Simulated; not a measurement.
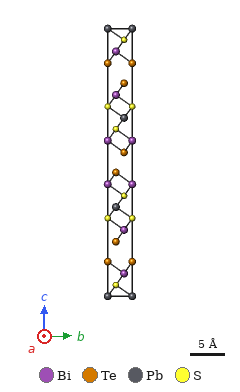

Starting structure of a crystal of Bi2Te2PbS2 (set up in R-3m). Style: ball-and-stick. Shown: the conventional cell (3 times the calculation's cell), along the a axis. Lengths and directions refer to the drawn axes.

Method: DFT r2SCAN, scalar-relativistic, plane waves, PAW.

The input:
```yaml
crystal:
  lattice:
    - [2.13505, 1.2326716922, 13.4709566667]
    - [-2.13505, 1.2326716922, 13.4709566667]
    - [0.0, -2.4653433845, 13.4709566667]
  atoms:
    - { symbol: Bi, position: [0.58139, 0.58139, 0.58139] }
    - { symbol: Bi, position: [0.41861, 0.41861, 0.41861] }
    - { symbol: Te, position: [0.87066, 0.87066, 0.87066] }
    - { symbol: Te, position: [0.12934, 0.12934, 0.12934] }
    - { symbol: Pb, position: [0.0, 0.0, 0.0] }
    - { symbol: S, position: [0.29134, 0.29134, 0.29134] }
    - { symbol: S, position: [0.70866, 0.70866, 0.70866] }
basis:
  ecutwfc: 500
kpoints:
  mp_grid: { grid: [12, 12, 12] }
hamiltonian:
  xc: r2scan
scf:
  occupations: { method: gaussian, width: 0.02 }
output:
  forces: true
  stress: true
  eigenvalues: true
relax:
  adjacent_minimum: "off"
  f_tol: 0.02
  max_steps: 70
  cell: { stress_tol: 0.1 }
```

Command:
```bash
dft run input.yaml --threads 2 --pin off --max-ram 5120MiB --backend cpu --events-out ev --progress --plain --runs-dir out
```

Question: Where does the relaxation end?

Answer: After 3 accepted moves (4 points after the start) the energy has fallen by 4.0 meV per atom. The largest force component goes from 0.18 to 0.0069 eV/Å. Pressure: 0.18 GPa at the start and −0.06 GPa at the end. At 1 point the geometry stayed and the basis and grid were re-selected for the new cell (energy shift of 0.1 meV per atom at most each time). The largest moves relative to the cell, 0.18 Å, are those of Te3 and Te4. Te3 goes along +c. By element the largest moves are Te 0.18 Å, Bi 0.11 Å, S 0.06 Å. Pb stays in place. The drawn cell changes as follows: a = b unchanged at 4.270 Å, c 40.413 → 41.770 Å (+3.4 %); the volume changes by +3.3 %. Near-neighbour distances that change, for instance: Bi1–Te3 3.041 → 3.034 Å, Bi1–S6 3.023 → 3.029 Å. The space group stays R-3m (No. 166).

The end point in the same view:

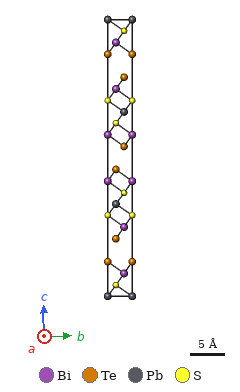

Cost: the r2SCAN cell relaxation behind this (7 atoms in its input) took 7.3 min (wall time) on 2 threads of Intel Xeon Platinum 8488C (Sapphire Rapids), with a peak memory of 2.3 GiB. The host was shared, so the time is rough. The program was a development build.
